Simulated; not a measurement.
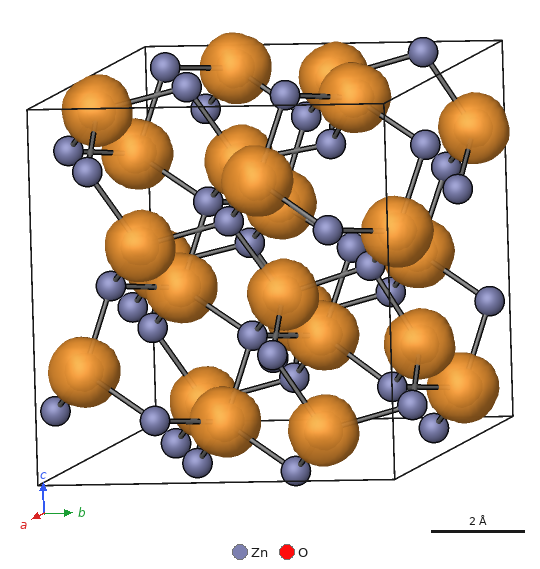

The picture shows: Zn$_{24}$O$_{23}$ (cell with a defect). Isosurface of the ELF at 0.75 (orange), seen slightly off an axis. Core shells and regions of very low density are left out. Sticks mark near contacts.

Theory: DFT PBE, scalar-relativistic, plane waves, PAW.

Core electrons are frozen (PAW), and the valence fields are smoothed inside the atomic spheres.

The calculation's input:

```
crystal:
  lattice:
    - [-3.2793907958, 5.6800714764, 5.2932332175]
    - [-3.2793907959, -5.6800714763, 5.2932332175]
    - [6.5587815918, -1.0e-10, 5.2932332175]
  atoms:
    - { symbol: Zn, position: [0.3335348034, 0.6668681368, 0.5002014701] }
    - { symbol: Zn, position: [0.6668681368, 0.5002014701, 0.3335348034] }
    - { symbol: Zn, position: [0.0002014701, 0.8335348034, 0.6668681368] }
    - { symbol: Zn, position: [0.1668681368, 0.5002014701, 0.8335348034] }
    - { symbol: Zn, position: [0.5002014701, 0.8335348034, 0.1668681368] }
    - { symbol: Zn, position: [0.1668681368, 0.0002014701, 0.3335348034] }
    - { symbol: Zn, position: [0.5002014701, 0.3335348034, 0.6668681368] }
    - { symbol: Zn, position: [0.8335348034, 0.6668681368, 0.0002014701] }
    - { symbol: Zn, position: [0.8335348034, 0.1668681368, 0.5002014701] }
    - { symbol: Zn, position: [0.3335348034, 0.1668681368, 0.0002014701] }
    - { symbol: Zn, position: [0.6668681368, 0.0002014701, 0.8335348034] }
    - { symbol: Zn, position: [0.0002014701, 0.3335348034, 0.1668681368] }
    - { symbol: Zn, position: [0.3335348034, 0.5002014701, 0.1668681368] }
    - { symbol: Zn, position: [0.6668681368, 0.3335348034, 0.0002014701] }
    - { symbol: Zn, position: [0.0002014701, 0.6668681368, 0.3335348034] }
    - { symbol: Zn, position: [0.1668681368, 0.3335348034, 0.5002014701] }
    - { symbol: Zn, position: [0.5002014701, 0.6668681368, 0.8335348034] }
    - { symbol: Zn, position: [0.1668681368, 0.8335348034, 0.0002014701] }
    - { symbol: Zn, position: [0.5002014701, 0.1668681368, 0.3335348034] }
    - { symbol: Zn, position: [0.8335348034, 0.5002014701, 0.6668681368] }
    - { symbol: Zn, position: [0.8335348034, 0.0002014701, 0.1668681368] }
    - { symbol: Zn, position: [0.3335348034, 0.0002014701, 0.6668681368] }
    - { symbol: Zn, position: [0.6668681368, 0.8335348034, 0.5002014701] }
    - { symbol: Zn, position: [0.0002014701, 0.1668681368, 0.8335348034] }
    - { symbol: O, position: [0.7932351966, 0.6265685299, 0.4599018632] }
    - { symbol: O, position: [0.1265685299, 0.9599018632, 0.7932351966] }
    - { symbol: O, position: [0.2932351966, 0.6265685299, 0.9599018632] }
    - { symbol: O, position: [0.6265685299, 0.9599018632, 0.2932351966] }
    - { symbol: O, position: [0.2932351966, 0.1265685299, 0.4599018632] }
    - { symbol: O, position: [0.6265685299, 0.4599018632, 0.7932351966] }
    - { symbol: O, position: [0.9599018632, 0.7932351966, 0.1265685299] }
    - { symbol: O, position: [0.9599018632, 0.2932351966, 0.6265685299] }
    - { symbol: O, position: [0.4599018632, 0.2932351966, 0.1265685299] }
    - { symbol: O, position: [0.7932351966, 0.1265685299, 0.9599018632] }
    - { symbol: O, position: [0.1265685299, 0.4599018632, 0.2932351966] }
    - { symbol: O, position: [0.4599018632, 0.6265685299, 0.2932351966] }
    - { symbol: O, position: [0.7932351966, 0.4599018632, 0.1265685299] }
    - { symbol: O, position: [0.1265685299, 0.7932351966, 0.4599018632] }
    - { symbol: O, position: [0.2932351966, 0.4599018632, 0.6265685299] }
    - { symbol: O, position: [0.6265685299, 0.7932351966, 0.9599018632] }
    - { symbol: O, position: [0.2932351966, 0.9599018632, 0.1265685299] }
    - { symbol: O, position: [0.6265685299, 0.2932351966, 0.4599018632] }
    - { symbol: O, position: [0.9599018632, 0.6265685299, 0.7932351966] }
    - { symbol: O, position: [0.9599018632, 0.1265685299, 0.2932351966] }
    - { symbol: O, position: [0.4599018632, 0.1265685299, 0.7932351966] }
    - { symbol: O, position: [0.7932351966, 0.9599018632, 0.6265685299] }
    - { symbol: O, position: [0.1265685299, 0.2932351966, 0.9599018632] }
  host:
    lattice:
      - [3.2793907959, 0.0, 0.0]
      - [-1.6396953979, 2.8400357382, 0.0]
      - [0.0, 0.0, 5.2932332175]
    atoms:
      - { symbol: Zn, position: [0.6666666667, 0.3333333333, 0.5006044103] }
      - { symbol: Zn, position: [0.3333333333, 0.6666666667, 0.0006044103] }
      - { symbol: O, position: [0.6666666667, 0.3333333333, 0.8797055897] }
      - { symbol: O, position: [0.3333333333, 0.6666666667, 0.3797055897] }
basis:
  ecutwfc: 420
  xc_grid: 2
kpoints:
  mp_grid: { grid: [2, 2, 2], shift: [0.5, 0.5, 0.5] }
hamiltonian:
  xc: pbe
scf:
  occupations: { method: gaussian, width: 0.01 }
output:
  forces: true
  stress: false
  eigenvalues: true
  charged_corrections:
    defect_position: [0.45990186, 0.7932352, 0.62656853]
    epsilon: [[10.5527, 0.0, 0.0], [0.0, 10.5527, 0.0], [0.0, 0.0, 11.5861]]
  write_density: true
  write_potential: true
  elf: true
  volumetric_format: npy
relax:
  adjacent_minimum: "off"
  f_tol: 0.025
  max_steps: 45
```

Command:

```sh
dft run input.yaml --threads 4 --pin off --max-ram 6144MiB --backend cpu --events-out ev --progress --plain --runs-dir out
```

The fields are those of the relaxed geometry.

> What do the ELF domains correspond to?

The ELF exceeds this value in 23 regions wrapped around O (the valence shell of each), counted in one cell of 47 atoms. Regions shared between cells count once. Profiles from the grid: Zn–O (2.00 Å): the ELF peaks at about 0.85 in the valence shell of O, 0.6 Å from its nucleus, and is about 0.25 at the midpoint; no localised pair shows between them.

> Metal or insulator at this level of theory?

It is gapped, with a Kohn–Sham gap of 1.9 eV on the k-point mesh, an upper bound to the gap of this method.

A run of the PBE relaxation behind this (47 atoms in its input) took 1.8 min of wall time on 4 threads of Arm Neoverse V2, with a peak memory of 1.7 GiB. The machine was shared, and the program was a development build.
